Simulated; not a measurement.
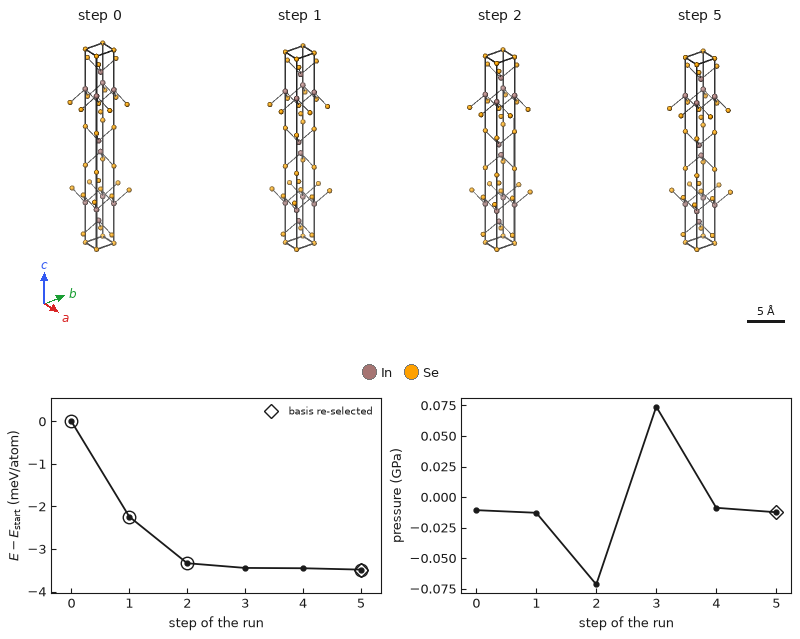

Frames of a relaxation of a crystal of In$_{2}$Se$_{3}$ (set up in R-3m), marked on the history of the run. A ball-and-stick model of the conventional cell (3 times the calculation's cell), seen slightly off an axis. Lengths and directions refer to the drawn axes.

The calculation used DFT PBEsol, scalar-relativistic, plane waves, PAW. Settings: plane-wave cutoff 420 eV; k-point mesh 12 × 12 × 12; occupations gaussian; smearing width 0.1 eV; no spin polarisation; cell and atoms relaxed; force threshold 0.005 eV/Å; at most 80 steps.

Question: Describe the path.

Answer: Over 4 accepted moves (5 points after the start) the energy falls by 3.5 meV per atom. Largest force component: 0.077 eV/Å at the start, 0.0022 eV/Å at the end. Pressure: −0.01 GPa at the start and −0.01 GPa at the end. At 1 point the geometry stayed and the basis and grid were re-selected for the new cell (energy shift of less than 0.05 meV per atom at most each time). The largest moves relative to the cell, 0.017 Å, are those of In atoms. By element the largest moves are In 0.017 Å, Se 0.016 Å. The volume changes by +0.8 %, with a = b 3.893 → 3.994 Å (+2.6 %), c 27.122 → 25.955 Å (−4.3 %). Near-neighbour distances that change, for instance: In–Se 2.794 → 2.782 Å. Bond angles that change, for instance: Se–In–Se 88.3° → 91.8°, In–Se–In 88.3° → 91.8°. The space group stays R-3m (No. 166). The run took 6.4 min on 1 thread of Arm Neoverse V2, on a shared host, peak memory 0.9 GiB. Energy changes below include the shifts from bases selected anew. From step 0 to 1: In atoms move most (0.02 Å), volume +0.5 %, energy −2.2 meV per atom. From step 1 to 2: Se atoms move most (0.02 Å), volume +0.3 %, energy −1.1 meV per atom. From step 2 to 5: energy −0.2 meV per atom.

```csv
step,"E − E(0), meV/atom","largest force component, eV/Å","pressure, GPa","volume, Å³/atom",note
0,0.00,0.0773,-0.01,23.727,
1,-2.24,0.0239,-0.01,23.836,
2,-3.33,0.0244,-0.07,23.910,
3,-3.44,0.0099,0.07,23.874,
4,-3.45,0.0022,-0.01,23.907,
5,-3.48,0.0022,-0.01,23.907,"same geometry, new basis"
```
